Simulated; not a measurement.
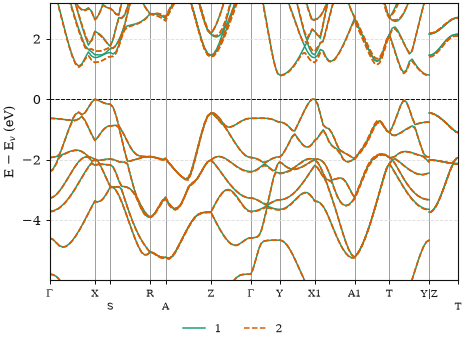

Band structures of SnS, space group Cmcm, 4 atoms in the primitive cell (a = 6.10 Å, b = 6.10 Å, c = 4.18 Å, α = 90.00°, β = 90.00°, γ = 140.27°), by two methods on the same cell. Each is counted from its own valence-band top.

### Which curve is which? The methods: r2SCAN, r2SCAN+SOC.

1 is r2SCAN; 2 is r2SCAN+SOC. r2SCAN gives a gap of 0.80 eV along the path and r2SCAN+SOC gives a gap of 0.78 eV along the path. Spin-orbit coupling splits levels that are degenerate without it.

Settings. r2SCAN: built-in PAW, no spin polarisation, no spin-orbit coupling, 7×7×7 k mesh, 500 eV cutoff, Fermi-Dirac smearing of 0.05 eV. r2SCAN+SOC: built-in PAW, spin-orbit coupling, no magnetisation, 5×5×5 k mesh, 500 eV cutoff, Fermi-Dirac smearing of 0.05 eV.

In reduced coordinates of the cell that was run, X is (0.283, 0.283, 0), S is (0, 0.5, 0), R is (0, 0.5, 0.5), A is (0.283, 0.283, 0.5), Z is (0, 0, 0.5), Y is (−0.5, 0.5, 0), X1 is (−0.283, 0.717, 0), A1 is (−0.283, 0.717, 0.5) and T is (−0.5, 0.5, 0.5). The cell was measured hot, at 905 K. The PAW data sets were made with another functional. LDA, GGA and most meta-GGA functionals understate gaps. Measurements of this composition are mostly on another form, of space group No. 62.

Wall times with 4 atoms in the input: r2SCAN band structure, 15 s on 2 threads of Intel Xeon Platinum 8375C (Ice Lake); r2SCAN band structure with spin-orbit coupling, 4.2 min on 2 threads of AMD EPYC (Zen 3). This isn't a like-for-like benchmark. The hosts were shared, and the program was a development build.
